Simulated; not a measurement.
## Electronic structure of Hf₁₂S₃₅ (cell with a defect) in real space

The calculation's input:

```
crystal:
  lattice:
    - [3.8868304066, 0.0, 9.0236759554]
    - [-10.077877385, 0.0, -0.0355198415]
    - [0.0, -10.7040126162, 0.0]
  atoms:
    - { symbol: Hf, position: [0.6526329181, 0.6843784203, 0.4166666667] }
    - { symbol: Hf, position: [0.6526329181, 0.6843784203, 0.0833333333] }
    - { symbol: Hf, position: [0.6526329181, 0.6843784203, 0.75] }
    - { symbol: Hf, position: [0.6526329181, 0.1843784203, 0.4166666667] }
    - { symbol: Hf, position: [0.6526329181, 0.1843784203, 0.0833333333] }
    - { symbol: Hf, position: [0.6526329181, 0.1843784203, 0.75] }
    - { symbol: Hf, position: [0.3473670819, 0.3156215797, 0.5833333333] }
    - { symbol: Hf, position: [0.3473670819, 0.3156215797, 0.25] }
    - { symbol: Hf, position: [0.3473670819, 0.3156215797, 0.9166666667] }
    - { symbol: Hf, position: [0.3473670819, 0.8156215797, 0.5833333333] }
    - { symbol: Hf, position: [0.3473670819, 0.8156215797, 0.25] }
    - { symbol: Hf, position: [0.3473670819, 0.8156215797, 0.9166666667] }
    - { symbol: S, position: [0.1765572961, 0.1454424614, 0.4166666667] }
    - { symbol: S, position: [0.1765572961, 0.1454424614, 0.0833333333] }
    - { symbol: S, position: [0.1765572961, 0.1454424614, 0.75] }
    - { symbol: S, position: [0.1765572961, 0.6454424614, 0.4166666667] }
    - { symbol: S, position: [0.1765572961, 0.6454424614, 0.0833333333] }
    - { symbol: S, position: [0.1765572961, 0.6454424614, 0.75] }
    - { symbol: S, position: [0.8234427039, 0.8545575386, 0.5833333333] }
    - { symbol: S, position: [0.8234427039, 0.8545575386, 0.25] }
    - { symbol: S, position: [0.8234427039, 0.8545575386, 0.9166666667] }
    - { symbol: S, position: [0.8234427039, 0.3545575386, 0.5833333333] }
    - { symbol: S, position: [0.8234427039, 0.3545575386, 0.25] }
    - { symbol: S, position: [0.8234427039, 0.3545575386, 0.9166666667] }
    - { symbol: S, position: [0.4466707239, 0.6042574932, 0.25] }
    - { symbol: S, position: [0.4466707239, 0.6042574932, 0.9166666667] }
    - { symbol: S, position: [0.4466707239, 0.1042574932, 0.5833333333] }
    - { symbol: S, position: [0.4466707239, 0.1042574932, 0.25] }
    - { symbol: S, position: [0.4466707239, 0.1042574932, 0.9166666667] }
    - { symbol: S, position: [0.5533292761, 0.3957425068, 0.4166666667] }
    - { symbol: S, position: [0.5533292761, 0.3957425068, 0.0833333333] }
    - { symbol: S, position: [0.5533292761, 0.3957425068, 0.75] }
    - { symbol: S, position: [0.5533292761, 0.8957425068, 0.4166666667] }
    - { symbol: S, position: [0.5533292761, 0.8957425068, 0.0833333333] }
    - { symbol: S, position: [0.5533292761, 0.8957425068, 0.75] }
    - { symbol: S, position: [0.8237465163, 0.647141016, 0.5833333333] }
    - { symbol: S, position: [0.8237465163, 0.647141016, 0.25] }
    - { symbol: S, position: [0.8237465163, 0.647141016, 0.9166666667] }
    - { symbol: S, position: [0.8237465163, 0.147141016, 0.5833333333] }
    - { symbol: S, position: [0.8237465163, 0.147141016, 0.25] }
    - { symbol: S, position: [0.8237465163, 0.147141016, 0.9166666667] }
    - { symbol: S, position: [0.1762534837, 0.352858984, 0.4166666667] }
    - { symbol: S, position: [0.1762534837, 0.352858984, 0.0833333333] }
    - { symbol: S, position: [0.1762534837, 0.352858984, 0.75] }
    - { symbol: S, position: [0.1762534837, 0.852858984, 0.4166666667] }
    - { symbol: S, position: [0.1762534837, 0.852858984, 0.0833333333] }
    - { symbol: S, position: [0.1762534837, 0.852858984, 0.75] }
  host:
    lattice:
      - [5.0389386925, 0.0, 0.0177599208]
      - [0.0, 3.5680042054, 0.0]
      - [-1.1521082859, 0.0, 9.0059160346]
    atoms:
      - { symbol: Hf, position: [0.2838760775, 0.75, 0.6526329181] }
      - { symbol: Hf, position: [0.7161239225, 0.25, 0.3473670819] }
      - { symbol: S, position: [0.8856723734, 0.75, 0.1765572961] }
      - { symbol: S, position: [0.1143276266, 0.25, 0.8234427039] }
      - { symbol: S, position: [0.2381557376, 0.25, 0.4466707239] }
      - { symbol: S, position: [0.7618442624, 0.75, 0.5533292761] }
      - { symbol: S, position: [0.5294644843, 0.25, 0.8237465163] }
      - { symbol: S, position: [0.4705355157, 0.75, 0.1762534837] }
basis:
  ecutwfc: 420
  xc_grid: 2
kpoints:
  mp_grid: { grid: [2, 2, 2], shift: [0.5, 0.5, 0.5] }
hamiltonian:
  xc: pbesol
scf:
  occupations: { method: gaussian, width: 0.01 }
output:
  forces: true
  stress: false
  eigenvalues: true
  charged_corrections:
    defect_position: [0.44667072, 0.60425749, 0.58333333]
    epsilon: [[10.6802, 0.0, 0.0204], [0.0, 15.9022, 0.0], [0.0204, 0.0, 5.9803]]
  write_density: true
  write_potential: true
  elf: true
  volumetric_format: npy
relax:
  adjacent_minimum: "off"
  f_tol: 0.025
  max_steps: 45
```

Launched as:

```sh
dft run input.yaml --threads 4 --pin off --max-ram 10240MiB --backend cpu --events-out ev --progress --plain --runs-dir out
```

The fields are those of the relaxed geometry.

All numbers below come from DFT PBEsol, scalar-relativistic, plane waves, PAW.

Core electrons are frozen (PAW), and the valence fields are smoothed inside the atomic spheres.

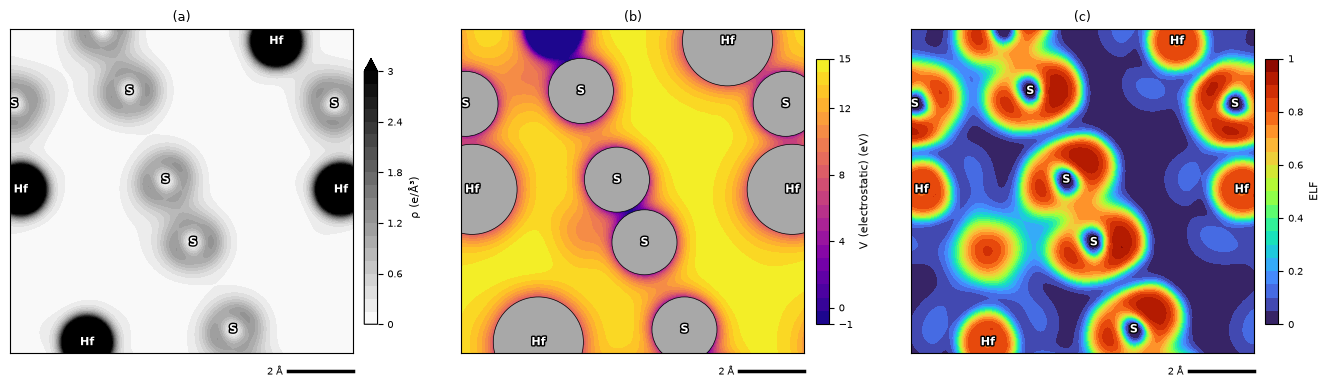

Figure 1. (a) valence electron density; (b) electrostatic potential (local pseudopotential plus Hartree) felt by an electron; (c) ELF on the (001) plane of the calculation cell. Grey discs cover the atomic cores in the potential map.

### Describe what can be read from this map.

- The section cuts through Hf and S sites.
- S–S (2.10 Å): ρ at the midpoint is about 0.89 e/Å³; the ELF peaks at about 0.75 between the atoms.
- Hf–S (2.63 Å): ρ is about 0.38 e/Å³ halfway; the ELF peaks at about 0.90 in the valence shell of S, 0.9 Å from its nucleus, and is about 0.40 at the midpoint.
- Between the atoms the lowest density in this plane is 0.01 e/Å³.
- The features right at Hf lie inside the PAW spheres, where the map follows smoothed inner orbitals and isn't to be read closely.
- Outside the cores the potential energy rises away from the atoms and is highest about 2.6 Å from the nearest atoms; its zero is arbitrary.

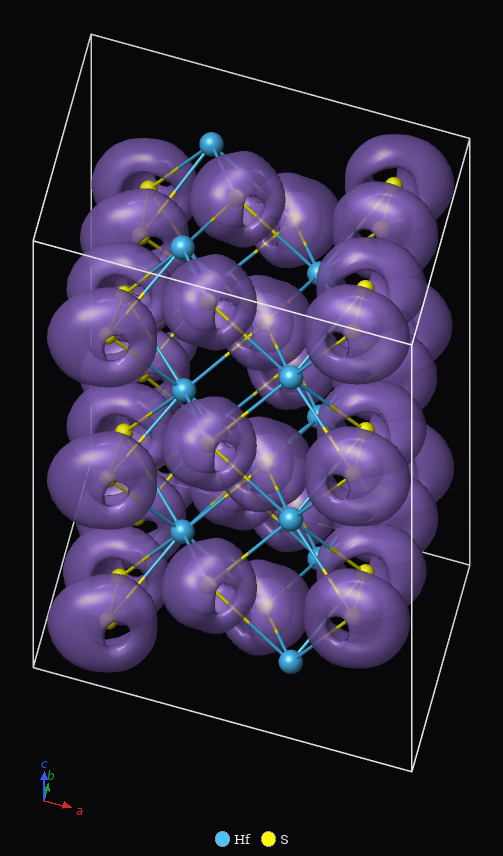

Figure 2. Isosurface of the ELF at 0.8 (purple), seen at an oblique angle. Only the valence region is drawn (cores and ρ < 0.01 e/Å³ removed). Sticks mark near contacts.

### Identify the bonds, lone pairs and shells in this picture.

The ELF exceeds this value in 35 regions wrapped around S (the valence shell of each) and one pocket between the atoms, centred on no nucleus (multi-centre or interstitial), counted in one cell of 47 atoms. Any copies at cell faces, edges or corners count once.


S–S (2.09 Å): the ELF peaks at about 0.75 between the atoms. Hf–S (2.54 Å): the ELF peaks at about 0.85 in the valence shell of S, 0.8 Å from its nucleus, and is about 0.40 at the midpoint.

### Does the calculation make it a metal, or give it a gap?

It is gapped, with a Kohn–Sham gap of 0.43 eV at the computed k-points, an upper bound to the gap of this method.

The PBEsol relaxation behind this (47 atoms in its input) took 3 min (wall time) on 4 threads of Intel Xeon Platinum 8488C (Sapphire Rapids), with a peak memory of 3.1 GiB. The machine was shared with other jobs. The program was a development build.
